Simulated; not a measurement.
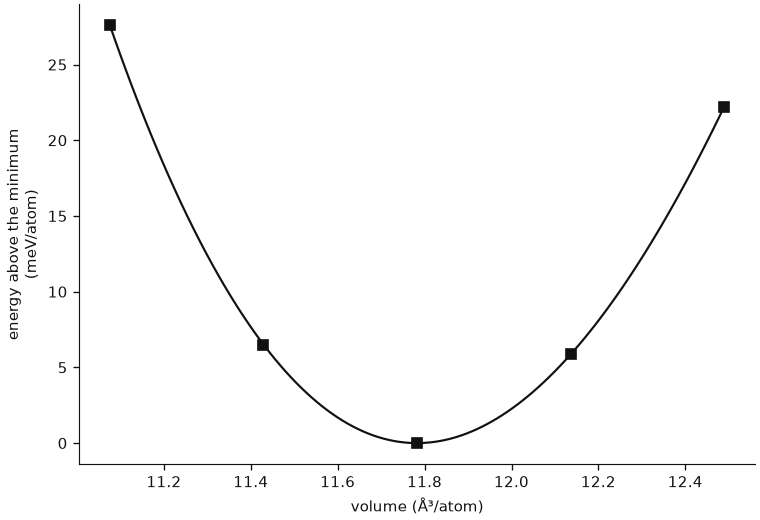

Plotted: energy above the minimum against volume for SrTiO₃, space group Pm-3m (No. 221).

The given structure:
```cif
data_structure
_symmetry_space_group_name_H-M 'P 1'
_symmetry_Int_Tables_number 1
_cell_length_a 3.8911
_cell_length_b 3.8911
_cell_length_c 3.8911
_cell_angle_alpha 90.000
_cell_angle_beta 90.000
_cell_angle_gamma 90.000
_cell_volume 58.91
loop_
_atom_site_label
_atom_site_type_symbol
_atom_site_fract_x
_atom_site_fract_y
_atom_site_fract_z
_atom_site_occupancy
Sr1 Sr 0.50000 0.50000 0.50000 1
Ti1 Ti 0.00000 0.00000 0.00000 1
O1 O 0.50000 0.00000 0.00000 1
O2 O 0.00000 0.50000 0.00000 1
O3 O 0.00000 0.00000 0.50000 1
```

Computed with an electronic-structure code: third-order Birch-Murnaghan fit to density functional energies at scaled volumes of the given relaxed cell, shape and atoms relaxed at each volume (as far as symmetry leaves them free); energies count from the fitted minimum; plane waves with PAW datasets, Γ-centred k mesh. Level: PBEsol, no spin polarisation.

- wave cutoff: 420 eV
- k mesh: 8×8×8
- occupations: Gaussian
- smearing width: 0.02 eV

From this curve and the settings, what does the calculation give for the pressure and gap on the k mesh at the same points?

The pressure falls from 13.17 GPa at volume 11.076 Å³/atom to −9.54 GPa at 12.490 Å³/atom, and changes sign near 11.78 Å³/atom. The gap on the k mesh stays open and runs from 1.958 eV at volume 11.076 Å³/atom to 1.747 eV at 12.490 Å³/atom.

| volume (Å³/atom) | pressure (GPa) | gap on the k mesh (eV) |
| --- | --- | --- |
| 11.076 | 13.17 | 1.958 |
| 11.429 | 6.05 | 1.906 |
| 11.783 | 0.00 | 1.852 |
| 12.136 | −5.15 | 1.800 |
| 12.490 | −9.54 | 1.747 |

Wall times with 5 atoms in the input, where recorded: PBEsol single point (4 runs), 1.7 to 1.9 s each on 2 threads of Arm Neoverse V1; PBEsol cell relaxation, 13 s on 2 threads of Intel Xeon Platinum 8259CL (Skylake/Cascade Lake). Launch command: `dft run input.yaml --threads 2 --pin off --max-ram 5120MiB --backend cpu --events-out ev --progress --plain --runs-dir out`. The times give a sense of scale, and aren't a controlled comparison. The hosts were shared, so the times are rough. The program was a development build.
